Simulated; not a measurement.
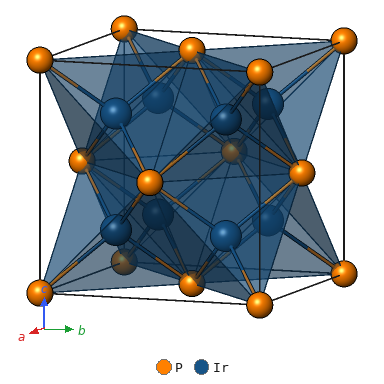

System: PIr₂, space group Fm-3m (No. 225). The picture shows the conventional cell.

Starting cell:
```xyz
3
Lattice="0.0000 2.7930 2.7930 2.7930 0.0000 2.7930 2.7930 2.7930 0.0000" Properties=species:S:1:pos:R:3 pbc="T T T"
P     0.0000    0.0000    0.0000
Ir    1.3965    1.3965    1.3965
Ir    4.1895    4.1895    4.1895
```

How it was computed, with an electronic-structure code: volume, enthalpy and cell of a crystal along a series of hydrostatic pressures at zero temperature, keeping its symmetry; changes are against the given cell; the k mesh follows the cell and the gap; plane waves with PAW datasets, Γ-centred k mesh. Level: PBE, no spin polarisation.

- wave cutoff: 420 eV
- occupations: Gaussian
- k mesh at zero pressure: 14×14×14
- smearing width at zero pressure: 0.1 eV

The change of b equals the change of a; the change of c equals the change of a.

Describe the result: the volume change and change of a against applied pressure. The applied pressure takes the values −1, 0, 1, 4, 12, 25, 50, 90 GPa.

The volume change falls from 0.37 % at applied pressure −1 GPa to −18.10 % at 90 GPa. The change of a falls from 0.12 % at applied pressure −1 GPa to −6.44 % at 90 GPa. The solid is metallic at every point.

| applied pressure (GPa) | volume change (%) | change of a (%) |
| --- | --- | --- |
| −1 | 0.37 | 0.12 |
| 0 | 0.00 | 0.00 |
| 1 | −0.35 | −0.12 |
| 4 | −1.40 | −0.47 |
| 12 | −3.85 | −1.30 |
| 25 | −7.22 | −2.47 |
| 50 | −12.27 | −4.27 |
| 90 | −18.10 | −6.44 |

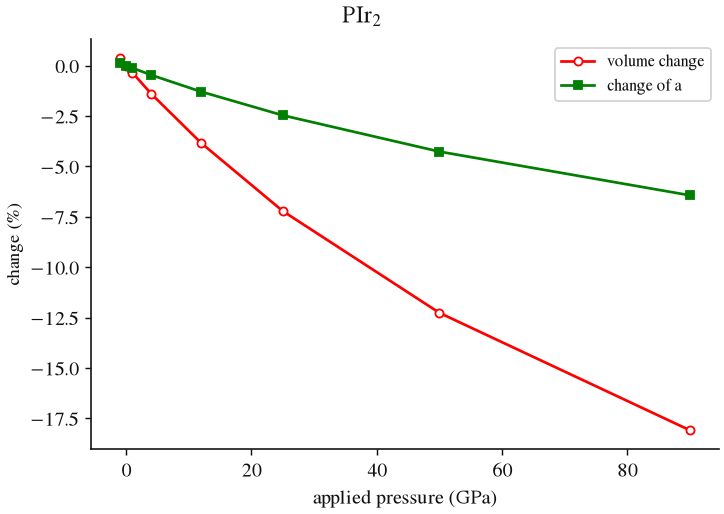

Limits of the calculation: far from the equilibrium volume.

Timing: 8 timed runs behind this (inputs of 3 atoms) needed 9.8 to 27 s of wall time each (median 24 s), on 1 to 2 threads of Arm Neoverse V2 (where recorded). For example: PBE cell relaxation, 9.8 s on 2 threads. Launch command of the longest: `dft run input.yaml --threads 1 --pin off --max-ram 1331MiB --backend cpu --events-out ev --progress --plain --runs-dir out`. Some hosts were shared, and the program was a development build.
